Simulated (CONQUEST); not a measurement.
## Converge calculation, with input and output: Sb$_{2}$Ru

System: Sb$_{2}$Ru (P1, 6 atoms in the cell).
Method: Kohn-Sham DFT of a periodic cell, PBE, PseudoDojo NC PBE, no spin polarisation (CONQUEST 1.3).

The structure derives from an entry of the Crystallography Open Database. It belongs to a series of runs on one base structure; here: basis = SZ.

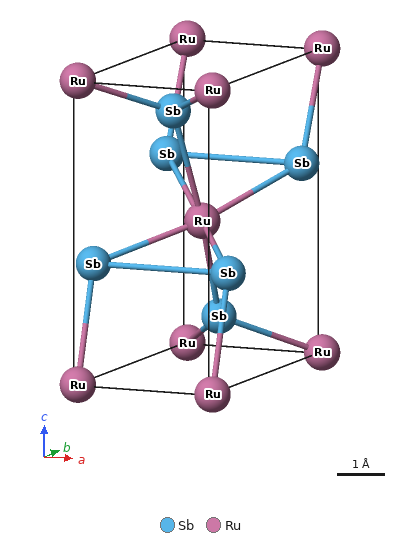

The input geometry (ball-and-stick view of the cell of the calculation, seen slightly off an axis). Near neighbours in the crystal (not all of them lie inside the picture): Sb has 3 Ru at 2.49 to 2.85 Å and 3 Sb at 2.73 to 3.18 Å; Ru has 6 Sb at 2.49 to 2.85 Å.

Input file:
```
IO.Title Sb2Ru
IO.Coordinates coords.dat
IO.FractionalAtomicCoords T
IO.Iprint 2
IO.Iprint_init 1
General.NumberOfSpecies 2
General.PseudopotentialType hamann
AtomMove.TypeOfRun static
AtomMove.FullStress T
Grid.GridCutoff 120
DM.SolutionMethod diagon
Diag.MPMesh T
Diag.GammaCentred T
Diag.MPMeshX 6
Diag.MPMeshY 4
Diag.MPMeshZ 3
Diag.kT 0.00183747
minE.SCTolerance 1e-6
SC.MaxIters 100
IO.AtomChargeOutput T
%block ChemicalSpeciesLabel
1 121.750 Sb
2 101.070 Ru
%endblock
```

Machine: 1 thread of Intel Xeon @ 2.90GHz (Ice Lake), 16 GiB of memory available, shared host.

Launch command:
```bash
OMP_NUM_THREADS=1 Conquest
```

The program's output:
```
Simulation cell dimensions:     6.0074 a0 x    11.2465 a0 x    12.6126 a0

      Atomic coordinates (a0)
         Atom         X         Y         Z  Species
            1    2.8309    3.6777   11.0116        1
            2    3.1211    7.7033    1.8907        1
            3    0.0882    9.3490    8.1776        1
            4    0.0191    1.9574    4.7534        1
            5    3.3250    5.5239    6.1994        2
            6    0.1608    0.0328    0.0370        2

         Monkhorst-Pack mesh:   6 x   4 x   3 gamma-centred
        This calculation includes non-local pseudopotentials,
         with a maximum core radius of      7.92748506

    Job title: Sb2Ru
    Job to be run: static calculation

    Ground state search:
      Support functions represented with PAO basis
      1:1 PAO to SF mapping
      Non-spin-polarised electrons
      Solving for the K matrix using diagonalisation
      Using Fermi-Dirac smearing

    Integration grid size:     32 x   60 x   64

    Integration grid spacing:  0.188 a0 x 0.187 a0 x 0.197 a0

    Number of species:  2
    --------------------------------------------------------
    |   #  mass (au)  Charge (e)  SF Rad (a0)  NSF  Label  |
    --------------------------------------------------------
    |   1    121.750      15.000        7.686    9  Sb     |
    |   2    101.070      16.000        8.277   10  Ru     |
    --------------------------------------------------------
          SCF tolerance:                 0.00000100
          SCF iterations:               100

    The functional used will be GGA PBE96

           radial cut-off to be used is taken to be max PAO cut-off radius for this species:    7.435009

           greatest ang. mom. for making density from PAOs:  2

           radial cut-off to be used is taken to be max PAO cut-off radius for this species:    7.927485

           greatest ang. mom. for making density from PAOs:  2
    Minimum blocs/proc is     1920. Maximum blocs/proc is     1920
    set_atom_dens: In set_atomic_density, electrons :      92.000000000000
 matrix_size & matrix_size_padH =           56          56

    Screened ion int: energy:    -431.969517175467 Ha

    new_SC_potl: Starting.  Tolerance:  0.10000E-05

    PulayMixSC: Starting Pulay mixing, A_up =  0.500 A_dn =  0.500
    PulayMixSC: Spin non-polarised calculation.
          Harris-Foulkes Energy            :      -565.749806069863780 Ha
          GroundState Energy (E-(1/2)TS)   :      -565.749909636302732 Ha
          Free Energy (E-TS)               :      -565.750013202741684 Ha
          DFT Total Energy                 :      -565.713884977178736 Ha
          Total number of electrons        :        91.999999999999588
    PulayMixSC: Pulay iteration     1 residual:              0.14515E-02
          Harris-Foulkes Energy            :      -565.750368852244264 Ha
          GroundState Energy (E-(1/2)TS)   :      -565.750399906480311 Ha
          Free Energy (E-TS)               :      -565.750430960716471 Ha
          DFT Total Energy                 :      -565.678980113047373 Ha
          Total number of electrons        :        92.000035541443793
    PulayMixSC: Pulay iteration     2 residual:              0.12549E-02
          Harris-Foulkes Energy            :      -565.742479131234404 Ha
          GroundState Energy (E-(1/2)TS)   :      -565.742635805946520 Ha
          Free Energy (E-TS)               :      -565.742792480658522 Ha
          DFT Total Energy                 :      -565.707078650635140 Ha
          Total number of electrons        :        92.000045888486781
    PulayMixSC: Pulay iteration     3 residual:              0.69697E-03
          Harris-Foulkes Energy            :      -565.737874119641219 Ha
          GroundState Energy (E-(1/2)TS)   :      -565.737979109436424 Ha
          Free Energy (E-TS)               :      -565.738084099231514 Ha
          DFT Total Energy                 :      -565.712956592349087 Ha
          Total number of electrons        :        92.000068509438179
    PulayMixSC: Pulay iteration     4 residual:              0.45046E-03
          Harris-Foulkes Energy            :      -565.735871994137710 Ha
          GroundState Energy (E-(1/2)TS)   :      -565.735976600705044 Ha
          Free Energy (E-TS)               :      -565.736081207272377 Ha
          DFT Total Energy                 :      -565.734813518177134 Ha
          Total number of electrons        :        92.000068888162644
    PulayMixSC: Pulay iteration     5 residual:              0.10102E-03
          Harris-Foulkes Energy            :      -565.735774224585953 Ha
          GroundState Energy (E-(1/2)TS)   :      -565.735878724163967 Ha
          Free Energy (E-TS)               :      -565.735983223741869 Ha
          DFT Total Energy                 :      -565.735746865952592 Ha
          Total number of electrons        :        92.000069998262390
    PulayMixSC: Pulay iteration     6 residual:              0.14600E-04
          Harris-Foulkes Energy            :      -565.735768602963731 Ha
          GroundState Energy (E-(1/2)TS)   :      -565.735872420731539 Ha
          Free Energy (E-TS)               :      -565.735976238499347 Ha
          DFT Total Energy                 :      -565.735764162784562 Ha
          Total number of electrons        :        92.000069639051816
    PulayMixSC: Pulay iteration     7 residual:              0.63517E-05
          Harris-Foulkes Energy            :      -565.735766956608927 Ha
          GroundState Energy (E-(1/2)TS)   :      -565.735870781635413 Ha
          Free Energy (E-TS)               :      -565.735974606661898 Ha
          DFT Total Energy                 :      -565.735766572033071 Ha
          Total number of electrons        :        92.000070599276967
    PulayMixSC: Pulay iteration     8 residual:              0.23987E-05
          Harris-Foulkes Energy            :      -565.735766878205595 Ha
          GroundState Energy (E-(1/2)TS)   :      -565.735870810823940 Ha
          Free Energy (E-TS)               :      -565.735974743442284 Ha
          DFT Total Energy                 :      -565.735766700844920 Ha
          Total number of electrons        :        92.000070286692434
    PulayMixSC: Pulay iteration     9 residual:              0.17969E-05
          Harris-Foulkes Energy            :      -565.735766634349375 Ha
          GroundState Energy (E-(1/2)TS)   :      -565.735870477977187 Ha
          Free Energy (E-TS)               :      -565.735974321605113 Ha
          DFT Total Energy                 :      -565.735766502299043 Ha
          Total number of electrons        :        92.000070503794362
    PulayMixSC: Pulay iteration    10 residual:              0.11439E-05
          Harris-Foulkes Energy            :      -565.735766706664663 Ha
          GroundState Energy (E-(1/2)TS)   :      -565.735870628214457 Ha
          Free Energy (E-TS)               :      -565.735974549764251 Ha
          DFT Total Energy                 :      -565.735764928299886 Ha
          Total number of electrons        :        92.000069798473405
    PulayMixSC: Pulay iteration    11 residual:              0.38086E-05
          Harris-Foulkes Energy            :      -565.735766954668748 Ha
          GroundState Energy (E-(1/2)TS)   :      -565.735870821346566 Ha
          Free Energy (E-TS)               :      -565.735974688024385 Ha
          DFT Total Energy                 :      -565.735766949676872 Ha
          Total number of electrons        :        92.000069313458226
    PulayMixSC: Pulay iteration    12 residual:              0.25464E-06
    PulayMixSC: Reached SCF tolerance of  0.25464E-06 after     12 iterations
      | Number of electrons      =        92.000069
      |* band energy as 2Tr[K.H] =       -92.126945283481604 Ha
      |  screened ion-ion energy =      -431.969517175466763 Ha
      |  Ha correction           =        -0.281203982249485 Ha
      |  XC correction           =       -41.358099672566411 Ha
      | GS Energy as E-(1/2)TS   =      -565.735870821346566 Ha
      | Free Energy as E-TS      =      -565.735974688024385 Ha
      |* Harris-Foulkes energy   =      -565.735766954668748 Ha
      |* DFT total energy        =      -565.735766949676872 Ha
      |  estimated accuracy      =        -0.000000004991875 Ha

    force: Forces on atoms (Ha/a0)
    force:  Atom   X              Y              Z
    force:     1   0.0219461679   0.0086956287  -0.0262624209
    force:     2   0.0029909052   0.0033555800  -0.0039295235
    force:     3   0.0040097697  -0.0385525857   0.0059625339
    force:     4   0.0200116360  -0.0018308512  -0.0448505174
    force:     5  -0.0322951152   0.0344606679   0.0469503979
    force:     6  -0.0161799766  -0.0064420536   0.0226686882

    force: Maximum force :        0.04695040(Ha/a0) on atom         5 in z direction
    force: Force Residual:        0.04180897 Ha/a0
    force: Total stress:        -18.91612558     0.19750707     0.63560855 GPa
                             0.19750707   -22.97024790     1.38716484
                             0.63560855     1.38716484   -18.27267866
    force: Average pressure:     20.05301738 GPa

    force: Finished force
    get_E_and_F: Change in energy during last step of electronic optimisation: -0.24800E-06

    BIBLIOGRAPHY: Please consider citing the following references in the conquest.bib file

    CONQUEST:         Bowler2002pt, Miyazaki2004, Nakata2020
    Basis:            Bowler2019
    DM:               Bowler:2006xr
    Pseudopotentials: Hamann2013, Bowler2019
    XC functional:    Perdew1996
```

File coords.dat:
```
    6.0074393502     0.0000000000     0.0000000000
    0.0000000000    11.2465160581     0.0000000000
    0.0000000000     0.0000000000    12.6125990736
6
  0.4712320000   0.3270100000   0.8730620000 1 T T T
  0.5195460000   0.6849510000   0.1499080000 1 T T T
  0.0146770000   0.8312810000   0.6483640000 1 T T T
  0.0031810000   0.1740440000   0.3768740000 1 T T T
  0.5534780000   0.4911620000   0.4915220000 2 T T T
  0.0267620000   0.0029190000   0.0029370000 2 T T T
```

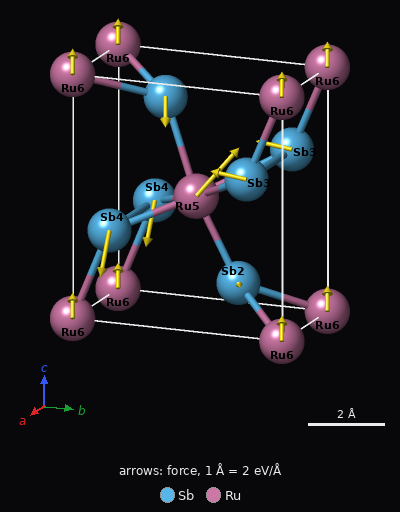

Forces on the atoms as yellow arrows (ball-and-stick view of the cell of the calculation, seen slightly off an axis; atoms are numbered from 1 in the order of the input). The largest act on Ru5 (3.42 eV/Å); Sb4 (2.53 eV/Å); Sb3 (2.02 eV/Å); Sb1 (1.82 eV/Å), among others. The geometry is not a stationary point of this energy.

Key numbers:

| quantity | value |
| --- | --- |
| outcome | converged |
| space group (tolerance 0.01 Å) | P1 (1) |
| electrons treated | 92 |
| free energy | −15394.4601 eV |
| Fermi energy of the self-consistent step | −4.377 eV |
| gap on the k-point mesh | none (metallic) |
| pressure | 20.05 GPa |
| largest force (length of the vector) | 3.424 eV/Å |
| wall time | 40 s |
| peak memory | 0.66 GiB |

Points of doubt noted for this run: small atomic basis. The cell is under a pressure of 20 GPa at this level, so it is not at its volume of zero pressure.
